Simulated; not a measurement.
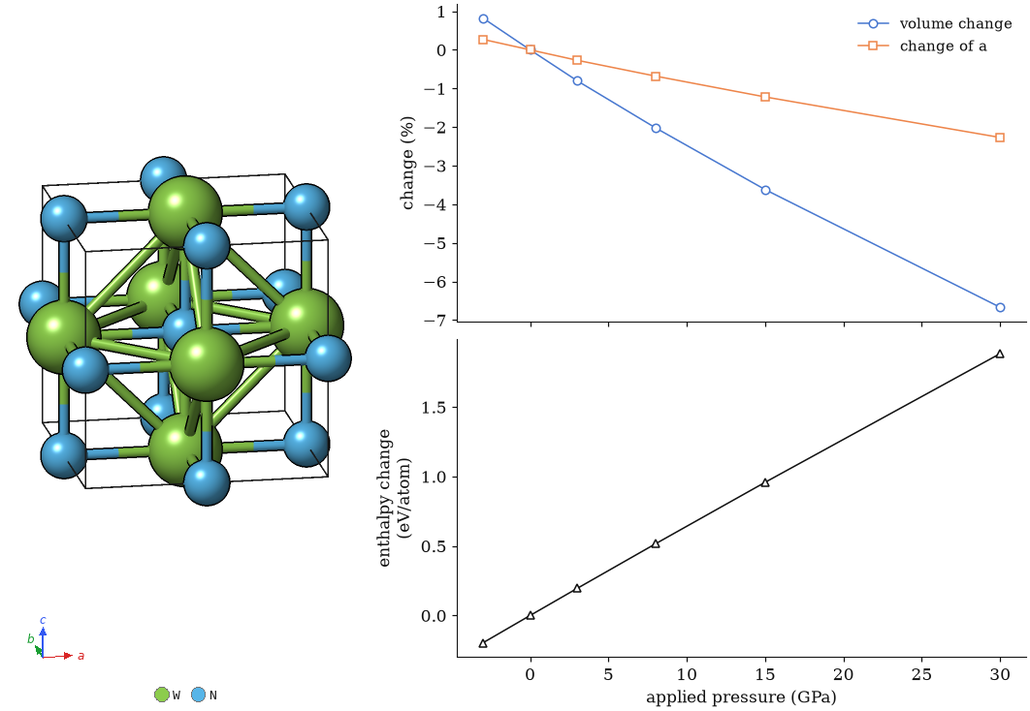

The plot gives the computed volume change, change of a and enthalpy change against applied pressure for W₃N₄, space group Pm-3m (No. 221). The conventional cell is drawn beside the plot.

Starting cell:
```xyz
7
Lattice="4.1799 0.0000 0.0000 0.0000 4.1799 0.0000 0.0000 0.0000 4.1799" Properties=species:S:1:pos:R:3 pbc="T T T"
W     2.0899    2.0899    0.0000
W     0.0000    2.0899    2.0899
W     2.0899    0.0000    2.0899
N     2.0899    2.0899    2.0899
N     2.0899    0.0000    0.0000
N     0.0000    2.0899    0.0000
N     0.0000    0.0000    2.0899
```

Method: volume, enthalpy and cell of a crystal along a series of hydrostatic pressures at zero temperature, keeping its symmetry; changes are against the given cell; the k mesh follows the cell and the gap; plane waves with PAW datasets, Γ-centred k mesh; energies extrapolated to zero smearing. Level: PBEsol, no spin polarisation.

wave cutoff 420 eV; occupations Gaussian; k mesh at zero pressure 8×8×8; smearing width at zero pressure 0.1 eV.

The change of b equals the change of a; the change of c equals the change of a.

> Read off the course of the volume change.

It falls from 0.82 % at applied pressure −3 GPa to −6.67 % at 30 GPa.

> Read off the course of the change of a.

It falls from 0.27 % at applied pressure −3 GPa to −2.27 % at 30 GPa.

> What does the enthalpy change do across the range?

It rises from −0.20 eV/atom at applied pressure −3 GPa to 1.88 eV/atom at 30 GPa.

Time and hardware: 6 timed runs behind this (inputs of 7 atoms) took 9.3 to 24 s of wall time each (median 12 s), on 2 threads of Arm Neoverse V1 or Intel Xeon Platinum 8375C (Ice Lake). Of these: PBEsol cell relaxation, 14 s. Launch command of the longest: `dft run input.yaml --threads 2 --pin off --max-ram 5120MiB --backend cpu --events-out ev --progress --plain --runs-dir out`. The hosts were shared, and the program was a development build.
